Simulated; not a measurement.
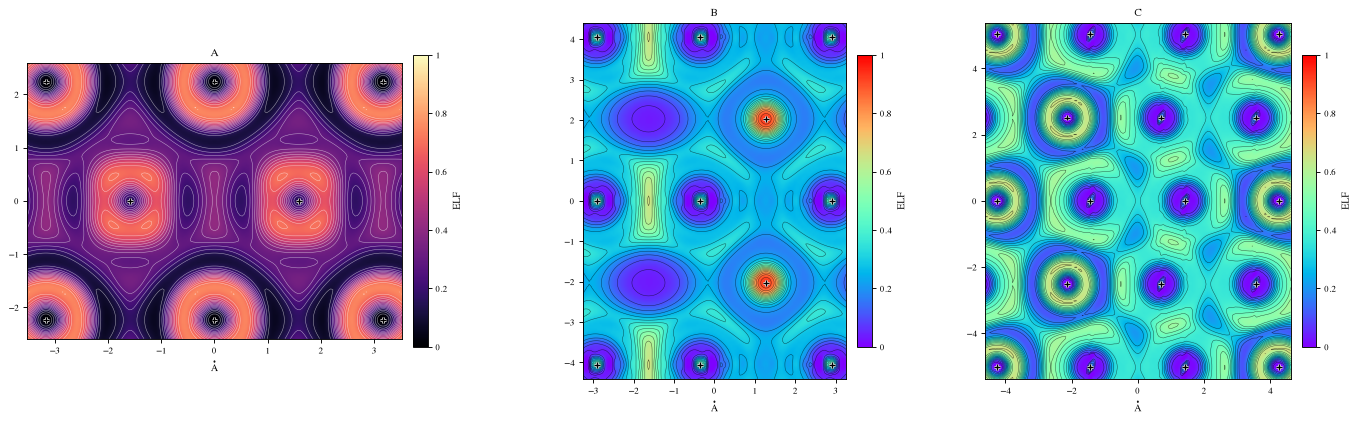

The ELF of 3 systems, each on a plane through atoms (crosses mark nuclei in the plane).

Method: DFT PBEsol, scalar-relativistic, plane waves, PAW.

System 1: Ga$_{2}$Cu, the (11̄0) plane of the conventional cell. Space group P4/mmm; changed on purpose from its base cell (volume × 1.06, shape and atoms relaxed); computed pressure about −5 GPa in this cell; computed without spin polarisation.

```
CELL_PARAMETERS angstrom
2.86828 0.00000 0.00000
0.00000 2.86828 0.00000
0.00000 0.00000 5.81760
ATOMIC_POSITIONS crystal
Ga 0.50000 0.50000 0.28066
Ga 0.50000 0.50000 0.71934
Cu 0.00000 0.00000 0.00000
```

System 2: TiGe$_{2}$, the (101) plane of the conventional cell. Space group Fddd; computed without spin polarisation.

System 3: ScRu, the (101) plane of the conventional cell. Space group Pm-3m; computed without spin polarisation.

```
Sc Ru
1.0
     3.16672    0.00000    0.00000
     0.00000    3.16672    0.00000
     0.00000    0.00000    3.16672
Sc Ru
1 1
Direct
  0.50000 0.50000 0.50000
  0.00000 0.00000 0.00000
```

Question: Match each panel to its system.

Answer: Panel A is system 3, ScRu: the plane holds Sc and Ru. Sc–Ru (2.74 Å): the ELF is about 0.25 at the midpoint: no shared electron pair shows on this line. Panel B is system 1, Ga$_{2}$Cu: the plane holds Ga and Cu. Ga–Ga (2.55 Å): the ELF peaks at about 0.65 between the atoms. Panel C is system 2, TiGe$_{2}$: the plane holds Ti and Ge. Ti–Ge (2.61 Å): the ELF is about 0.40 at the midpoint.

Wall times: PBEsol single point (6 atoms), 3.2 s on 4 threads of AMD EPYC 9R45 (Zen 5); PBEsol cell relaxation (2 atoms), 33 s on one thread of Intel Xeon Platinum 8259CL (Skylake/Cascade Lake); PBEsol fixed-volume relaxation (3 atoms), 58 s on one thread of Arm Neoverse V2. This isn't a like-for-like benchmark. The hosts were shared with other jobs. The program was a development build.
